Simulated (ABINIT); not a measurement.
## Run report: C, optical-spectrum calculation (part 1 of 2)

System: C (P-3m1, 4 atoms in the cell).
Method: Kohn-Sham DFT of a periodic cell, LDA, PseudoDojo NC SR LDA v0.4.1 standard, no spin polarisation (ABINIT 10.8.3).

The structure derives from a Materials Project entry.

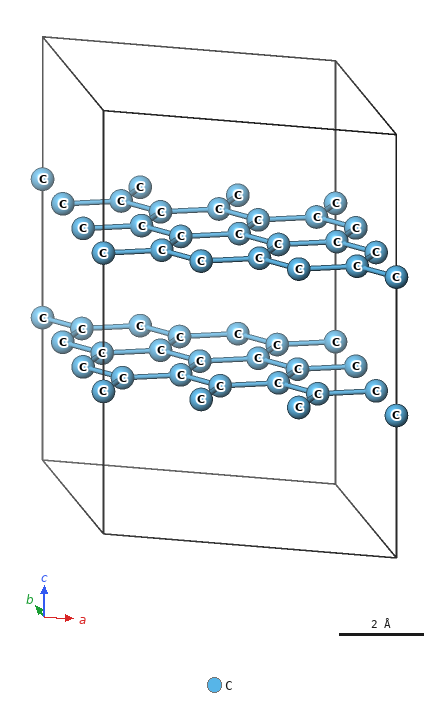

The input geometry (ball-and-stick view of the 3 × 3 repeat of the cell, with the vacuum cut short, seen slightly off an axis). An atom can appear more than once, as a periodic image. Near neighbours in the periodic cell (some may lie outside the picture): C has 3 C at 1.42 Å.

### Summary

- outcome: converged
- space group (tolerance 0.01 Å): P-3m1 (164)
- electrons treated: 16
- free energy: −656.3304 eV
- Fermi energy: −1.928 eV
- pressure: −1.86 GPa
- largest force (length of the vector): 0.024 eV/Å
- hardware: 1 thread of Arm Neoverse V1, 112 GiB of memory available, shared host
- wall time: 6.3 min
- peak memory: 0.83 GiB

Points of doubt noted for this run: cutoff too low for stress; no intraband term.

### Input
```
# Datasets
ndtset 3

# Pseudopotentials
pp_dirpath "./"
pseudos "C.upf"

# Structure
acell 4.6415972861 4.6415972862 45.6065750215
rprim
     1.0000000000     0.0000000000     0.0000000000
    -0.5000000000     0.8660254038     0.0000000000
     0.0000000000     0.0000000000     1.0000000000
ntypat 1
znucl 6
natom 4
typat 1 1 1 1
xred
            2/3            1/3   0.5704754400
            1/3            2/3   0.4295245600
            0.0            0.0   0.4295312300
            0.0            0.0   0.5704687700

# Plane-wave basis
ecut 31.0

# k points
ngkpt 12 12 2
nshiftk 1
shiftk 0.0 0.0 0.5
istwfk *1

# Exchange and correlation
ixc 7

# Bands and occupations
occopt 3
tsmear 0.00183747

# SCF cycle
nstep 80

# Output
iomode 3
prteig 0
prtebands 0

# Dataset 1: ground state
nband1 12
tolvrs1 1.0e-12
prtden1 1
prtwf1 0
kptopt1 1

# Dataset 2: empty bands at fixed density
iscf2 -3
getden2 1
nband2 24
nbdbuf2 4
tolwfr2 1.0e-12
nstep2 120
prtden2 0
kptopt2 1

# Dataset 3: wave functions and velocity matrix elements in the full zone
optdriver3 8
wfk_task3 "wfk_optics_fullbz"
getwfk3 2
nband3 20
kptopt3 1
prtevk3 1
inclvkb3 2
```

### File optic.abi
```
&FILES
 ddkfile_1 = 'runo_DS3_1_EVK.nc',
 ddkfile_2 = 'runo_DS3_2_EVK.nc',
 ddkfile_3 = 'runo_DS3_3_EVK.nc',
 wfkfile = 'runo_DS3_WFK.nc'
/
&PARAMETERS
 broadening = 0.003675,
 domega = 0.002,
 maxomega = 0.8,
 scissor = 0.000000,
 tolerance = 0.002
/
&COMPUTATIONS
 num_lin_comp = 2,
 lin_comp = 11,33,
 num_nonlin_comp = 0
/
```

Launched with:
```bash
abinit run.abi > log 2>&1
optic optic.abi > optic.log 2>&1
```

### The program's output
```
.Version 10.8.3 of ABINIT
 DATASET    1 : space group P-3 m 1 (#164); Bravais hP (primitive hexag.)
================================================================================
 Values of the parameters that define the memory need for DATASET  1.
     intxc =       0    ionmov =       0      iscf =       7    lmnmax =       4
     lnmax =       4     mgfft =     240  mpssoang =       2    mqgrid =   11431
     natom =       4  nloc_mem =       1    nspden =       1   nspinor =       1
    nsppol =       1      nsym =      12    n1xccc =    2501    ntypat =       1
    occopt =       3   xclevel =       1
       mpw =        7061          nfft =      138240          nkpt =          31
================================================================================
================================================================================

 DATASET    2 : space group P-3 m 1 (#164); Bravais hP (primitive hexag.)
================================================================================
 Values of the parameters that define the memory need for DATASET  2.
     intxc =       0    ionmov =       0      iscf =      -3    lmnmax =       4
     lnmax =       4     mgfft =     240  mpssoang =       2    mqgrid =   11431
     natom =       4  nloc_mem =       1    nspden =       1   nspinor =       1
    nsppol =       1      nsym =      12    n1xccc =    2501    ntypat =       1
    occopt =       3   xclevel =       1
       mpw =        7061          nfft =      138240          nkpt =          31
================================================================================
================================================================================

 DATASET    3 : space group P-3 m 1 (#164); Bravais hP (primitive hexag.)
================================================================================
 Values of the parameters that define the memory need for DATASET  3.
     intxc =       0    ionmov =       0      iscf =       7    lmnmax =       4
     lnmax =       4     mgfft =     240  mpssoang =       2    mqgrid =   11431
     natom =       4  nloc_mem =       1    nspden =       1   nspinor =       1
    nsppol =       1      nsym =      12    n1xccc =    2501    ntypat =       1
    occopt =       3   xclevel =       1
       mpw =        7061          nfft =      138240          nkpt =          31
================================================================================
================================================================================

--------------------------------------------------------------------------------
------------- Echo of variables that govern the present computation ------------
--------------------------------------------------------------------------------
 -outvars: echo values of preprocessed input variables --------
            acell      4.6415972861E+00  4.6415972862E+00  4.5606575021E+01 Bohr
              amu      1.20110000E+01
             ecut      3.10000000E+01 Hartree
           getden1          0
           getden2          1
           getden3          0
           getwfk1          0
           getwfk2          0
           getwfk3          2
             iscf1          7
             iscf2         -3
             iscf3          7
              ixc           7
           jdtset        1    2    3
         kptrlatt       12    0    0      0   12    0      0    0    2
          kptrlen      5.56991674E+01
            natom           4
            nband1         12
            nband2         24
            nband3         20
           nbdbuf1          0
           nbdbuf2          4
           nbdbuf3          0
           ndtset           3
            ngfft          24      24     240
             nkpt          31
            nstep1         80
            nstep2        120
            nstep3         80
             nsym          12
           ntypat           1
           occopt           3
        optdriver1          0
        optdriver2          0
        optdriver3          8
           prtden1          1
           prtden2          0
           prtden3          1
        prtebands           0
           prteig           0
           prtevk1          0
           prtevk2          0
           prtevk3          1
            prtwf1          0
            prtwf2          1
            prtwf3          1
            rprim      1.0000000000E+00  0.0000000000E+00  0.0000000000E+00
                      -5.0000000000E-01  8.6602540380E-01  0.0000000000E+00
                       0.0000000000E+00  0.0000000000E+00  1.0000000000E+00
           shiftk      0.00000000E+00  0.00000000E+00  5.00000000E-01
          spgroup         164
           tolvrs1     1.00000000E-12
           tolvrs2     0.00000000E+00
           tolvrs3     0.00000000E+00
           tolwfr1     0.00000000E+00
           tolwfr2     1.00000000E-12
           tolwfr3     0.00000000E+00
           tsmear      1.83747000E-03 Hartree
            typat      1  1  1  1
         wfk_task1          0
         wfk_task2          0
         wfk_task3          7
           xangst      1.2281137522E+00  7.0905180544E-01  1.3767831537E+01
                      -1.7639423608E-11  1.4181036109E+00  1.0366128615E+01
                       0.0000000000E+00  0.0000000000E+00  1.0366289589E+01
                       0.0000000000E+00  0.0000000000E+00  1.3767670563E+01
            xcart      2.3207986430E+00  1.3399137214E+00  2.6017430952E+01
                      -3.3333679639E-11  2.6798274427E+00  1.9589144069E+01
                       0.0000000000E+00  0.0000000000E+00  1.9589448265E+01
                       0.0000000000E+00  0.0000000000E+00  2.6017126756E+01
             xred      6.6666666667E-01  3.3333333333E-01  5.7047544000E-01
                       3.3333333333E-01  6.6666666667E-01  4.2952456000E-01
                       0.0000000000E+00  0.0000000000E+00  4.2953123000E-01
                       0.0000000000E+00  0.0000000000E+00  5.7046877000E-01
            znucl        6.00000

================================================================================

 chkinp: Checking input parameters for consistency, jdtset=   1.

 chkinp: Checking input parameters for consistency, jdtset=   2.

 chkinp: Checking input parameters for consistency, jdtset=   3.

================================================================================
== DATASET  1 ==================================================================

--- !DatasetInfo
iteration_state: {dtset: 1, }
dimensions: {natom: 4, nkpt: 31, mband: 12, nsppol: 1, nspinor: 1, nspden: 1, mpw: 7061, }
cutoff_energies: {ecut:  31.0, pawecutdg:  -1.0, }
electrons: {nelect:   1.60000000E+01, charge:   0.00000000E+00, occopt:   3.00000000E+00, tsmear:   1.83747000E-03, }
meta: {optdriver: 0, ionmov: 0, optcell: 0, iscf: 7, paral_kgb: 0, }
...

 Exchange-correlation functional for the present dataset will be:
  LDA: Perdew-Wang 92 LSD fit to Ceperley-Alder data - ixc=7
  J.P.Perdew and Y.Wang, PRB 45, 13244 (1992)

 Real(R)+Recip(G) space primitive vectors, cartesian coordinates (Bohr,Bohr^-1):
 R(1)=  4.6415973  0.0000000  0.0000000  G(1)=  0.2154431  0.1243861  0.0000000
 R(2)= -2.3207986  4.0197412  0.0000000  G(2)=  0.0000000  0.2487722  0.0000000
 R(3)=  0.0000000  0.0000000 45.6065750  G(3)=  0.0000000  0.0000000  0.0219267
 Unit cell volume ucvol=  8.5092837E+02 bohr^3
 Angles (23,13,12)=  9.00000000E+01  9.00000000E+01  1.20000000E+02 degrees

 getcut: wavevector=  0.0000  0.0000  0.0000  ngfft=  24  24 240
         ecut(hartree)=     31.000   => boxcut(ratio)=   2.06299

--- Pseudopotential description ------------------------------------------------
- pspini: atom type   1  psp file is ./C.upf
   6.00000   4.00000  180309                  znucl, zion, pspdat
12 -1012 1 -1 1234                            pspcod,pspxc,lmax,lloc,mmax
     nproj     2     2

   2.78465922E+02                                ecore*ucvol(ha*bohr**3)
--------------------------------------------------------------------------------

================================================================================

--- !BeginCycle
iteration_state: {dtset: 1, }
solver: {iscf: 7, nstep: 80, nline: 4, wfoptalg: 0, }
tolerances: {tolvrs: 1.00E-12, }
...

     iter   Etot(hartree)      deltaE(h)  residm     vres2
 ETOT  1  -24.019034547761    -2.402E+01 1.615E-01 7.800E+02
 ETOT  2  -24.117760142738    -9.873E-02 9.243E-03 5.016E+02
 ETOT  3  -24.118546844916    -7.867E-04 3.747E-03 4.281E+02
 ETOT  4  -24.119047131054    -5.003E-04 3.645E-03 3.376E+02
 ETOT  5  -24.119375546053    -3.284E-04 2.788E-03 2.553E+02
 ETOT  6  -24.119575864743    -2.003E-04 2.672E-03 1.807E+02
 ETOT  7  -24.119624309253    -4.844E-05 2.136E-03 1.542E+02
 ETOT  8  -24.119663271690    -3.896E-05 1.306E-03 1.223E+02
 ETOT  9  -24.119677116080    -1.384E-05 7.258E-04 8.927E+01
 ETOT 10  -24.119684938978    -7.823E-06 4.111E-04 6.939E+01
 ETOT 11  -24.119689349519    -4.411E-06 6.307E-04 4.929E+01
 ETOT 12  -24.119694818034    -5.469E-06 1.869E-03 3.137E+01
 ETOT 13  -24.119696219716    -1.402E-06 2.895E-03 1.479E+01
 ETOT 14  -24.119698505740    -2.286E-06 8.611E-03 2.391E+00
 ETOT 15  -24.119698897151    -3.914E-07 5.509E-03 1.023E-01
 ETOT 16  -24.119698786584     1.106E-07 1.485E-03 5.806E-03
 ETOT 17  -24.119698906227    -1.196E-07 1.163E-03 5.120E-03
 ETOT 18  -24.119698943189    -3.696E-08 5.270E-04 1.323E-03
 ETOT 19  -24.119698945794    -2.604E-09 1.512E-04 6.733E-04
 ETOT 20  -24.119698946387    -5.938E-10 1.187E-04 4.133E-04
 ETOT 21  -24.119698946485    -9.786E-11 5.581E-05 1.953E-04
 ETOT 22  -24.119698946584    -9.911E-11 6.585E-05 6.518E-05
 ETOT 23  -24.119698946587    -2.725E-12 3.047E-05 3.759E-05
 ETOT 24  -24.119698946573     1.411E-11 3.597E-05 3.000E-05
 ETOT 25  -24.119698946584    -1.142E-11 1.648E-05 2.464E-05
 ETOT 26  -24.119698946575     9.067E-12 1.942E-05 2.131E-05
 ETOT 27  -24.119698946589    -1.395E-11 9.371E-06 4.301E-06
 ETOT 28  -24.119698946598    -8.860E-12 1.037E-05 9.901E-08
 ETOT 29  -24.119698946592     5.848E-12 5.656E-06 1.097E-08
 ETOT 30  -24.119698946589     3.091E-12 5.596E-06 2.492E-09
 ETOT 31  -24.119698946579     1.069E-11 3.379E-06 1.654E-09
 ETOT 32  -24.119698946590    -1.118E-11 3.057E-06 4.623E-10
 ETOT 33  -24.119698946583     6.725E-12 2.002E-06 2.143E-10
 ETOT 34  -24.119698946578     4.718E-12 1.711E-06 1.141E-10
 ETOT 35  -24.119698946574     3.986E-12 1.175E-06 4.824E-11
 ETOT 36  -24.119698946588    -1.324E-11 9.943E-07 1.589E-11
 ETOT 37  -24.119698946586     1.432E-12 6.844E-07 5.665E-13

 At SCF step   37       vres2   =  5.67E-13 < tolvrs=  1.00E-12 =>converged.

 Cartesian components of stress tensor (hartree/bohr^3)
  sigma(1 1)=  7.37842977E-05  sigma(3 2)=  0.00000000E+00
  sigma(2 2)=  7.37842976E-05  sigma(3 1)=  0.00000000E+00
  sigma(3 3)=  4.18263398E-05  sigma(2 1)=  5.70135721E-15
```
